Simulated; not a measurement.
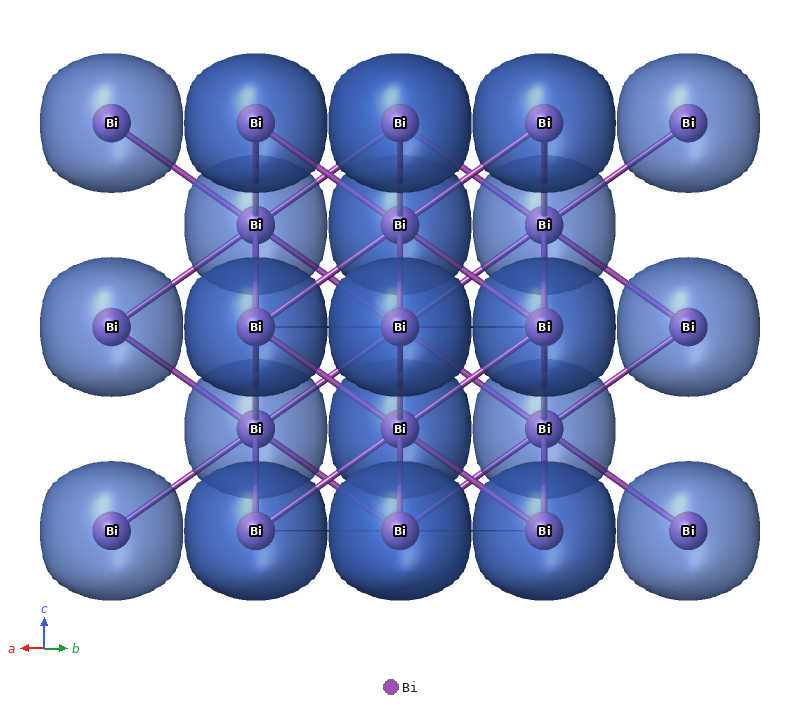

Figure. Bi. Isosurface of the valence pseudo-density at 0.2 e/Å³ (blue), seen along [110]. Sticks mark near contacts.

Space group Im-3m; a structure from a database of computed crystals, not necessarily the ambient phase.

Theory: Kohn-Sham DFT of a periodic cell, BHLYP, built-in PAW.

Input file:

```
crystal:
  lattice:
    - [-1.9814305318, 1.9814305318, 1.9814305318]
    - [1.9814305318, -1.9814305318, 1.9814305318]
    - [1.9814305318, 1.9814305318, -1.9814305318]
  atoms:
    - { symbol: Bi, position: [0.0, 0.0, 0.0] }
hamiltonian:
  xc: { name: BHLYP }
  pseudopotentials: { kind: paw }
kpoints:
  mp_grid: { grid: [5, 5, 5] }
scf:
  occupations: { method: fermi_dirac, width: 0.05 }
output:
  forces: true
  stress: true
  eigenvalues: true
  write_density: true
  write_potential: true
  elf: true
  volumetric_format: npy
```

Command:

```sh
dft run input.yaml --threads 2 --pin off --max-ram 5632MiB --backend cpu --events-out ev --progress --plain --runs-dir out
```

Below, planes, directions and counts refer to the conventional cell (a = 3.96 Å, b = 3.96 Å, c = 3.96 Å, α = 90.00°, β = 90.00°, γ = 90.00°).

Q: Which contacts does the surface bridge?

A: At this value the density breaks into separate islands; it holds about 85 % of the electrons treated as valence (semicore included). It bridges none of the near contacts. It is pinched off along the shortest Bi–Bi (3.43 Å) contacts. On the grid the lowest density along these lines, outside the cores, is 0.17 e/Å³ (Bi–Bi, 3.43 Å).

Time and hardware: the BHLYP single point behind this needed 7.4 s on 2 threads of Intel Xeon Platinum 8581C (Emerald Rapids), with a peak memory of 0.64 GiB. The host was shared with other jobs. The program was a development build.
